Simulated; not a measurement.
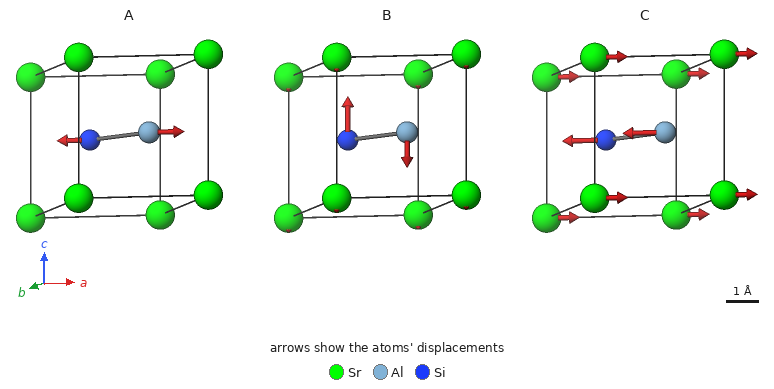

Three optical modes of a crystal of SrAlSi at the zone centre, in no order (one member of each degenerate set). The red arrows give the relative displacements of the atoms. A ball-and-stick model of the cell of the calculation, seen from a free direction. Only the shorter bonds are drawn.

All numbers below come from an electronic-structure code, DFT LDA, scalar-relativistic, plane waves, PAW. Settings: plane-wave cutoff 420 eV; k-point mesh 12 × 12 × 10; occupations fermi dirac; smearing width 0.15 eV; no spin polarisation.

The frequencies depend somewhat on the k-mesh and the smearing.

### Order them from the lowest to the highest frequency (imaginary ones first).

B (118 cm⁻¹), C (164 cm⁻¹), A (439 cm⁻¹). B, A₂″: The Si sublattice moves against the Al and Sr sublattices, along c; the kinetic energy is shared as Si 63 %, Al 35 %, Sr 2 %. C, E′: The Si and Al sublattices move against the Sr sublattice, along a; the kinetic energy is shared as Sr 38 %, Si 33 %, Al 29 %. A, E′: The Sr atoms hardly move; the Al sublattice moves against the Si sublattice, along a; it stretches short Al–Si bonds (2.43 Å); the kinetic energy is shared as Al 52 %, Si 48 %. The crystal is metallic in this run.

Cost: the LDA phonon run behind this took 69 s of wall time on one thread (processor not recorded). The program was a development build.
